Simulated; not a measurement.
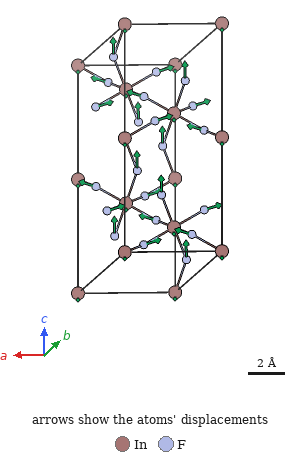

Phonons of a crystal of InF3, at the zone centre. The optical levels lie at 103 (×2), 116 (×2), 147, 147 (×2), 148, 202, 210, 253 (×2), 285 (×2), 291, 396 (×2), 499, 504 (×2), 584 cm⁻¹. One mode is drawn. Displacements are drawn as green arrows; their common scale and sign are arbitrary. The picture is a ball-and-stick view of the conventional cell (3 times the calculation's cell), seen from a free direction. Lengths and directions refer to the drawn axes.

Theory: DFT PBEsol, scalar-relativistic, plane waves, PAW. Settings: plane-wave cutoff 420 eV; k-point mesh 6 × 6 × 6; occupations fixed; no spin polarisation.

Frequencies are those without the non-analytic (LO–TO) term.

### Which of these frequencies is the drawn mode's?

The level at 499 cm⁻¹. This is the A₂u mode, optical level 12 of 14, counted from below, infrared-active by symmetry. Of the bonds it mainly stretches F–In, some lengthening while others shorten; the kinetic energy is shared as F 89 %, In 11 %. Its infrared intensity is 12 (D/Å)²/amu.

Timing: the PBEsol phonon run behind this took 4.9 min on 2 threads of Arm Neoverse V2, with a peak memory of 2.4 GiB. The command was `dft run input.yaml --threads 2 --pin off --max-ram 7168MiB --backend cpu --events-out ev --progress --plain --runs-dir out`. The host was shared, and the program was a development build.
